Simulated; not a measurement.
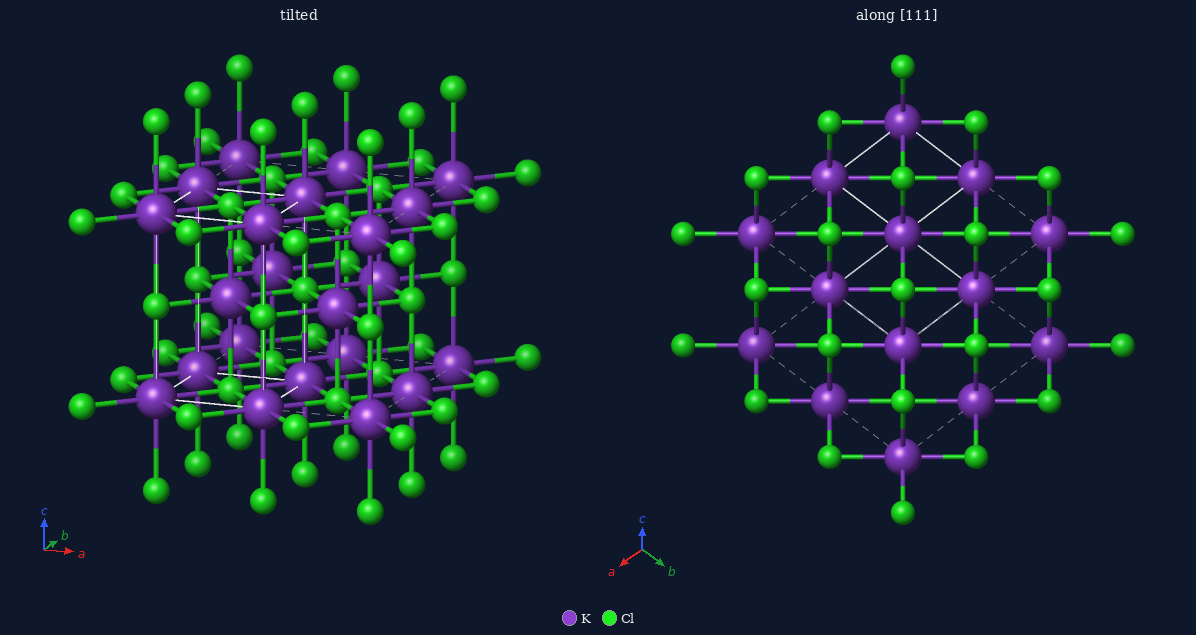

Crystal structure, ball-and-stick style, seen slightly off an axis and along [111]. A 2×2×1 array of cells is drawn; the conventional unit cell has the solid edges. Some atoms of the next cells are drawn as well. Cell: a = 4.106 Å, b = 4.106 Å, c = 6.817 Å, α = 90.00°, β = 90.00°, γ = 90.00°.

- Its composition is KCl.
- Space group: I4/mmm (No. 139). Lattice: body-centred tetragonal.
- The cell has 4 atoms, namely 2 K, 2 Cl.
- The neighbours of K are six Cl in a distorted octahedral arrangement at about 2.9 to 3.4 Å. Cl is linked to six K in a distorted octahedral arrangement at about 2.9 to 3.4 Å.
- The bonds build a three-dimensional framework.

It goes back to a measured structure from the Crystallography Open Database. The cell was then strained or its atoms displaced on purpose. The program was used for an electronic-structure calculation on it.

At this level of theory the run's own cell isn't at rest (compressed, at 4 GPa), so its distances can differ from those at equilibrium, the more so the softer the solid.

Cost: the PBE single point behind this (2 atoms in its input) took 1.7 s of wall time on one thread of Arm Neoverse V1, with a peak memory of 0.29 GiB. Command: `dft run input.yaml --threads 1 --pin off --max-ram 2560MiB --backend cpu --events-out ev --progress --plain --runs-dir out`. The host was shared, so the time is rough. The program was a development build.
